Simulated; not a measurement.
AlGa₃N₄: single-point calculation

- system: AlGa₃N₄ (8 atoms in the cell)
- method: DFT PBEsol, scalar-relativistic, plane waves, PAW, no spin polarisation

The structure derives from a Materials Project entry. It belongs to a series of runs on one base structure; here: atom 5 (N) moved +0.225 A towards its neighbour atom 6 (N) at 3.096 A. Figures and captions count atoms from 1; the log counts them from 0 in places.

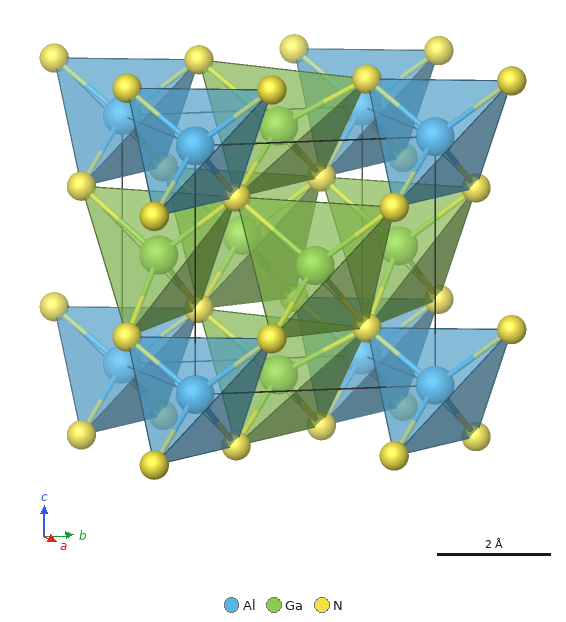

**Figure 1.** The input geometry (polyhedral view of the cell of the calculation, seen slightly off an axis; polyhedra are completed across the faces of the cell). An atom can appear more than once, as a periodic image.

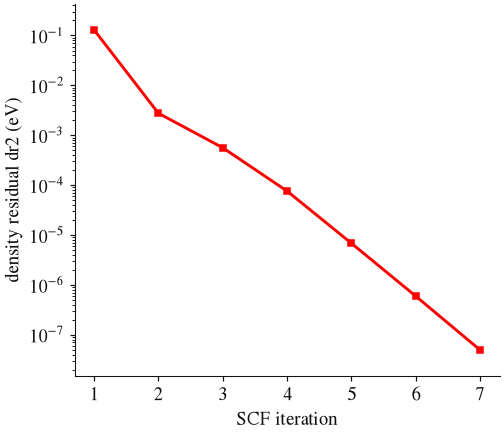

**Figure 2.** Convergence of the self-consistent field: density residual dr2 against the SCF iteration. The residual falls at every step.

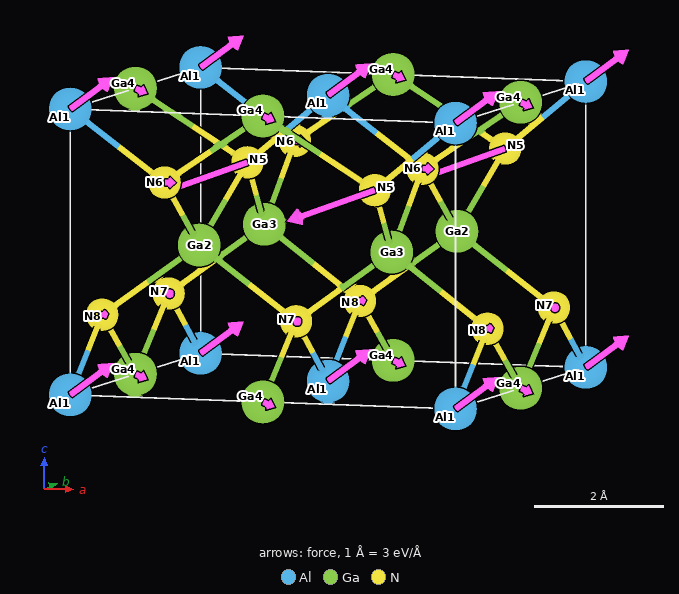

**Figure 3.** Forces on the atoms as pink arrows (ball-and-stick view of the cell 2 times as large as that of the calculation, set on its symmetry axes, seen slightly off an axis; atoms are numbered from 1 in the order of the input); the smallest are left out. The largest act on N5 (4.76 eV/Å); Al1 (2.79 eV/Å). The geometry is not a stationary point of this energy.

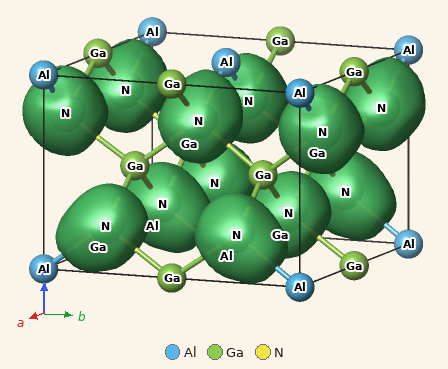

**Figure 4.** Isosurface of the electron localisation function at 0.65 (green), seen slightly off an axis. Only the valence region is drawn (cores and ρ < 0.01 e/Å³ removed). Sticks mark near contacts. The outline is the cell set on symmetry axes. Values along some short contacts: Ga–N (1.95 Å): the ELF is about 0.45 at the midpoint. The plotted fields are those of the smooth pseudo-waves, so they aren't physical inside the PAW spheres.

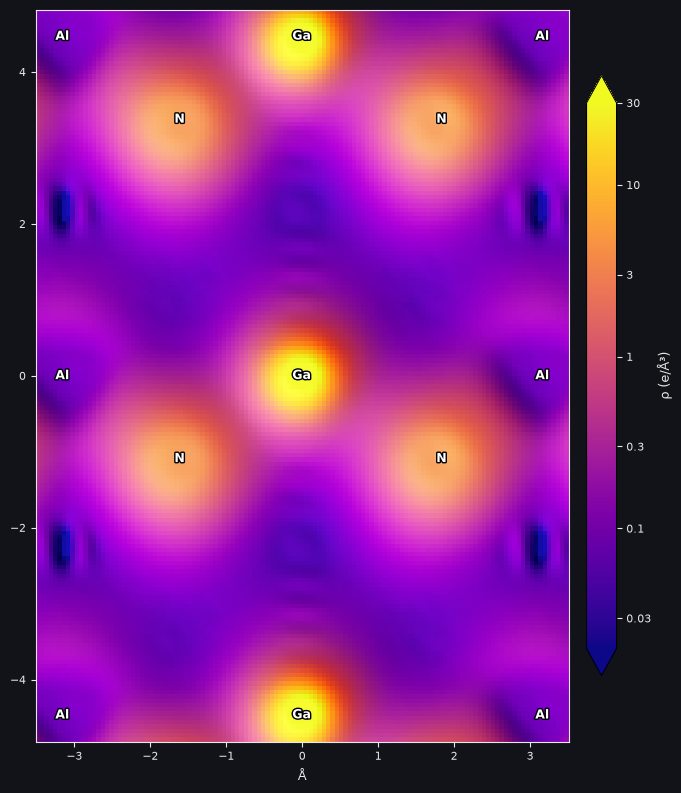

**Figure 5.** Valence electron density on the (010) plane of the conventional cell. Atoms in the plane: Al, Ga and N. Al–N (1.72 Å): the density is about 0.92 e/Å³ at the midpoint. Ga–N (1.95 Å): ρ at the midpoint is about 0.75 e/Å³. Al–N (1.90 Å): ρ is about 0.68 e/Å³ halfway. Ga–N (2.14 Å): ρ at the midpoint is about 0.52 e/Å³. The density dies away to nearly zero in the voids.

The input and output of the run follow.

Input
```yaml
crystal:
  lattice:
    - [4.4676279261, 0.0, 0.0]
    - [0.0, 4.4676279261, 0.0]
    - [0.0, 0.0, 4.4676279261]
  atoms:
    - { symbol: Al, position: [0.0, 0.0, 0.0] }
    - { symbol: Ga, position: [0.5, 0.5, 0.0] }
    - { symbol: Ga, position: [0.5, 0.0, 0.5] }
    - { symbol: Ga, position: [0.0, 0.5, 0.5] }
    - { symbol: "N", position: [0.755030922, 0.790642443, 0.209357557] }
    - { symbol: "N", position: [0.755030922, 0.244969078, 0.755030922] }
    - { symbol: "N", position: [0.244969078, 0.755030922, 0.755030922] }
    - { symbol: "N", position: [0.244969078, 0.244969078, 0.244969078] }
basis:
  ecutwfc: 420
kpoints:
  mp_grid: { grid: [6, 6, 6] }
hamiltonian:
  xc: pbesol
scf:
  occupations: { method: gaussian, width: 0.05 }
output:
  forces: true
  stress: true
  eigenvalues: true
  write_density: true
  write_potential: true
  elf: true
  volumetric_format: npy
```

Command:
```bash
dft run input.yaml --threads 2 --pin off --max-ram 5120MiB --backend cpu --events-out ev --progress --plain --runs-dir out
```

Log
```
Engine: dft, x86_64-unknown-linux-gnu
Pseudopotentials: kind: paw
Pseudopotential: Al, paw, valence charge 3, recommended cutoff 420 eV (normal), Al.paw
Pseudopotential: Ga, paw, valence charge 13, recommended cutoff 420 eV (normal), Ga.paw
Pseudopotential: N, paw, valence charge 5, recommended cutoff 420 eV (normal), N.paw
Functional definition: PBEsol
  exchange = pbesol_x
  correlation = pbesol_c
Crystal: 8 atoms, lattice volume = 89.173 Å³
Basis set: ecut = 420 eV, 1743 PW (Γ), exchange–correlation on 60×60×60 points (8 copies of the dense FFT grid, shifted against one another)
Bands: 39, of which v1, the nominal top of the filled ones, is band 31 counted from 1 (30 counted from 0)
Symmetry: 2 space group operations
Space group: Cm (ITA 8), of the structure as read, at distance tolerance 4.5e-5 Å
k-points: 68 of 216 (time reversal used)
Non-local potential: Al, projectors of the file, l = 0: 2, l = 1: 2, l = 2: 1
Non-local potential: Ga, projectors of the file, l = 0: 2, l = 1: 2, l = 2: 3, l = 3: 1
Non-local potential: N, projectors of the file, l = 0: 2, l = 1: 2, l = 2: 1
PAW form: soft (Blöchl's): semilocal exchange-correlation on the pseudo side does not see the compensation charge
PAW frozen core: Al, regenerated for the run's functional, and the local potential with it (the file was generated under x = pbe(κ = 0.804, μ = 0.2195149727645171), c = pbe(β = 0.06672455060314922))
PAW frozen core: Ga, regenerated for the run's functional, and the local potential with it (the file was generated under x = pbe(κ = 0.804, μ = 0.2195149727645171), c = pbe(β = 0.06672455060314922))
PAW frozen core: N, regenerated for the run's functional, and the local potential with it (the file was generated under x = pbe(κ = 0.804, μ = 0.2195149727645171), c = pbe(β = 0.06672455060314922))
PAW one-centre angular grid: Al, 110 points (default); XC on 64 Gauss nodes
PAW one-centre angular grid: Ga, 590 points (default); XC on 64 Gauss nodes
PAW one-centre angular grid: N, 110 points (default); XC on 64 Gauss nodes
Initial density: superposition of atomic densities (neutral atoms: chi_scale 0, normalization atom), corrected by the library's trained network
Initial wavefunctions: pseudopotential atomic-orbital guess
Functional: x = pbesol(κ = 0.804, μ = 0.12345679012345678), c = pbesol(β = 0.046)
SCF iter   1: F=—  HF=-13273.962050 eV  |F-HF|=—  |Δ(HF+E_count)|=         —  Δρ=1.21e-2  dr2=1.30e-1  ethr=1.77e-3  ⟨swp⟩=6.6  Hψ=10837  notcnv=0
preconditioner: auto → Resta (q_TF=auto, 2.568 Å⁻¹)  ε∞=4.7  [insulator: Δε(μ)=2.097 eV  Ē_g=15.999 eV  σ=0.050 eV  W_gap=1.00  n_scr=26 (ndim 8)  ℏωp=31.0 eV  f_vac=0.000  D(μ)=0.00/eV (n_scr^D=0)  ε∞_Penn≈4.7]
SCF iter   2: F=—  HF=-13273.925728 eV  |F-HF|=—  |Δ(HF+E_count)|=   3.63e-2  Δρ=1.85e-3  dr2=2.76e-3  ethr=2.10e-4  ⟨swp⟩=2.0  Hψ=4132  notcnv=0  defer=190
SCF iter   3: F=—  HF=-13273.925360 eV  |F-HF|=—  |Δ(HF+E_count)|=   3.68e-4  Δρ=8.87e-4  dr2=5.61e-4  ethr=4.45e-6  ⟨swp⟩=2.8  Hψ=4678  notcnv=0  defer=190
SCF iter   4: F=—  HF=-13273.925379 eV  |F-HF|=—  |Δ(HF+E_count)|=   1.97e-5  Δρ=2.97e-4  dr2=7.58e-5  ethr=9.04e-7  ⟨swp⟩=2.0  Hψ=4218  notcnv=0  defer=190
SCF iter   5: F=—  HF=-13273.925262 eV  |F-HF|=—  |Δ(HF+E_count)|=   1.18e-4  Δρ=1.09e-4  dr2=6.80e-6  ethr=1.22e-7  ⟨swp⟩=2.0  Hψ=4545  notcnv=0  defer=190
SCF iter   6: F=—  HF=-13273.925266 eV  |F-HF|=—  |Δ(HF+E_count)|=   4.10e-6  Δρ=2.56e-5  dr2=5.91e-7  ethr=1.10e-8  ⟨swp⟩=2.1  Hψ=4292  notcnv=0  defer=190
SCF iter   7: F=-13273.925266 eV  HF=-13273.925266 eV  |F-HF|=1.40e-8  |Δ(HF+E_count)|=   1.07e-7  Δρ=8.54e-6  dr2=4.92e-8  ethr=1.61e-10  ⟨swp⟩=13.3  Hψ=19165  notcnv=0
SCF 1 converged in 7 iterations: F = -13273.925266 eV  dr2 = 4.92e-8
  greatest PAW one-centre occupation: 0.995 electrons in one spin orbital (limit 2), on the Ga atom at site 3 (counted from 0), in its partial waves of l = 2
SCF converged after 7 iterations
Free energy (F): -13273.925266 eV
Harris-Foulkes:  -13273.925266 eV  (|F-HF|=1.40e-8)
Internal energy: -13273.925266 eV  (E = F + TS)
E sigma→0 (E₀):  -13273.925266 eV
Fermi energy:    10.019071 eV
--- Per-component energies (eV) ---
  E_band       = -21.995723
  E_kinetic    = 899.271205
  E_local      = -6460.869966  (includes V_loc(G=0)·N_el)
  E_nonlocal   = 1482.782236
  E_hartree    = 2950.368035
  E_xc         = -483.675068
  E_vxc        = -508.880452  (∫ρ·V_xc dr)
  E_paw        = -6805.995339  (= ΣΔE_a)
  E_vpaw       = -1335.026319  (= ΣTr[D̂ρ^β])
  E_aug_tail   = 0.000148  (compensation charges beyond the density's cutoff)
  E_ewald      = -4858.526985
  E_core_change = 2.720468  (= ΣΔE_core)
  E_smearing   = -0.000000  (= −TS)
  E_closure    = -0.000000  (closes the sum)
  Σ components = -13273.925266   (vs F -13273.925266, Δ=0.00e0)
--- Forces (eV/Å), atoms counted from 1 ---
  atom   1  Al     1.65931733     1.58803801    -1.58803801
  atom   2  Ga     0.12173187     0.20108622    -0.06472504
  atom   3  Ga     0.12173187     0.06472504    -0.20108622
  atom   4  Ga    -0.26531418     0.47922167    -0.47922167
  atom   5  N     -1.66753105    -3.14990188     3.14990188
  atom   6  N      0.00739850     0.44704076    -0.44704076
  atom   7  N      0.01130973    -0.04810066    -0.41784521
  atom   8  N      0.01130973     0.41784521     0.04810066
  max |Σ_I F_I| component: 4.62e-5 eV/Å
--- Stress (GPa, compression-positive) ---
        2.721691       3.054896      -3.054896
        3.054899       1.041648      -2.027784
       -3.054899      -2.027784       1.041648
  P = ⅓ Tr σ = 1.6017 GPa (16.017 kbar)
--- Band table (eV; the first three rows and the last of 68) ---
  k-point 0: bands = ["-6.7880", "-5.5833", "-5.5772", "-5.3961", "-4.3759", "-4.3579", "-4.3269", "-4.3241", "-4.3013", "-4.2261", "-4.1475", "-4.1352", "-4.1261", "-4.0891", "-4.0732", "-4.0105", "-2.7226", "-2.5846", "-2.5748", "2.8242", "2.9234", "3.4548", "6.2830", "6.3926", "6.4059", "6.4152", "6.4687", "6.6171", "8.7220", "8.7627", "8.9286", "11.1095", "12.1245", "12.3174", "12.3982", "14.9011", "15.3166", "17.3696", "19.3540"]
  k-point 1: bands = ["-6.6770", "-5.6045", "-5.5801", "-5.4065", "-4.3719", "-4.3566", "-4.3223", "-4.3090", "-4.2900", "-4.2153", "-4.1714", "-4.1416", "-4.1231", "-4.1175", "-4.0824", "-4.0210", "-2.9288", "-2.6041", "-2.5194", "2.9994", "3.1152", "3.6772", "6.0202", "6.1016", "6.2048", "6.2625", "6.5160", "6.6467", "8.0963", "8.5905", "8.7389", "11.7906", "12.5788", "12.8111", "12.8845", "15.2508", "15.6607", "17.6227", "18.9626"]
  k-point 2: bands = ["-6.3833", "-5.7025", "-5.5836", "-5.4298", "-4.3544", "-4.3435", "-4.3083", "-4.2881", "-4.2551", "-4.2288", "-4.1867", "-4.1807", "-4.1397", "-4.1023", "-4.0954", "-4.0494", "-3.4930", "-2.5007", "-2.4050", "3.3328", "3.4515", "4.4118", "5.4069", "5.6126", "5.7151", "5.8008", "6.8715", "6.9476", "7.0501", "8.1312", "8.2787", "12.9247", "13.3637", "14.0498", "14.1525", "15.7813", "16.5908", "17.5162", "18.6368"]
  k-point 67: bands = ["-5.9124", "-5.7225", "-5.7096", "-5.4841", "-4.3547", "-4.3470", "-4.3424", "-4.2988", "-4.2496", "-4.2409", "-4.1480", "-4.1438", "-4.1024", "-4.0354", "-4.0307", "-3.2735", "-3.1488", "-3.1283", "-2.6740", "1.8833", "1.9695", "2.0857", "2.5573", "7.5220", "7.8997", "7.9186", "8.1120", "8.1342", "8.1898", "8.2107", "8.4449", "13.4459", "13.7892", "13.8096", "14.8188", "17.4882", "17.5213", "17.7715", "18.2951"]
```

Key numbers

```csv
quantity,value
outcome,converged
space group (tolerance 0.01 Å),Cm (8)
electrons treated,62
free energy,−13273.9253 eV
Fermi energy,10.019 eV
gap on the k-point mesh,2.18 eV
pressure,1.60 GPa
largest force (length of the vector),4.757 eV/Å
hardware,"2 threads of Intel Xeon @ 2.50GHz (Skylake/Cascade Lake), 189 GiB of memory available, shared host"
wall time,31 s (CPU time 60 s)
peak memory,0.48 GiB
```
